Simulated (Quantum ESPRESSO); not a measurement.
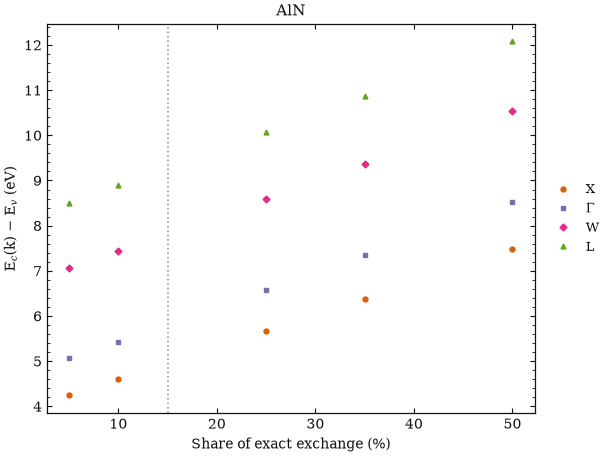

Lowest conduction level at each named k point, counted from the valence-band top at Γ. One run is left out (dotted line).

System: zincblende AlN, space group F-43m, 2 atoms in the primitive cell; cubic a = 4.368 Å. The share of exact exchange is varied in an unscreened hybrid of r2SCAN base. Computed with Quantum ESPRESSO 7.5: SG15 PBE 1.2, no spin polarisation, no spin-orbit coupling, 4×4×4 k mesh, 1197 eV cutoff.

| exact exchange | X (eV) | Γ (eV) | W (eV) | L (eV) |
| --- | --- | --- | --- | --- |
| 5 % | 4.24 | 5.06 | 7.06 | 8.51 |
| 10 % | 4.59 | 5.43 | 7.44 | 8.90 |
| 25 % | 5.66 | 6.57 | 8.59 | 10.08 |
| 35 % | 6.39 | 7.35 | 9.36 | 10.88 |
| 50 % | 7.48 | 8.52 | 10.53 | 12.08 |

**Estimate the values at 15 %.**

Fits through the other points give 4.95 eV at X, 5.82 eV at Γ, 7.83 eV at W and 9.30 eV at L (straight lines). The run itself gives 4.95, 5.81, 7.83 and 9.29 eV, within 0.01 eV of the estimates.

**How fast do the levels move with the share?**

Straight lines have slopes of +0.72 at X, +0.77 at Γ, +0.77 at W and +0.79 at L (eV for each 10 % of exact exchange).

The k mesh is coarse, so the values aren't converged. The potentials were made for another functional. The usual form of AlN is wurtzite.

Cost: 6 timed runs behind this (inputs of 2 atoms) took 4.5 to 7.7 min of wall time each (median 6 min), on 2 MPI ranks of Arm Neoverse V1. Launch command: `OMP_NUM_THREADS=1 mpirun -n 2 pw.x -nk 2 -in pw.in > pw.out`. The hosts were shared, so the times are rough.
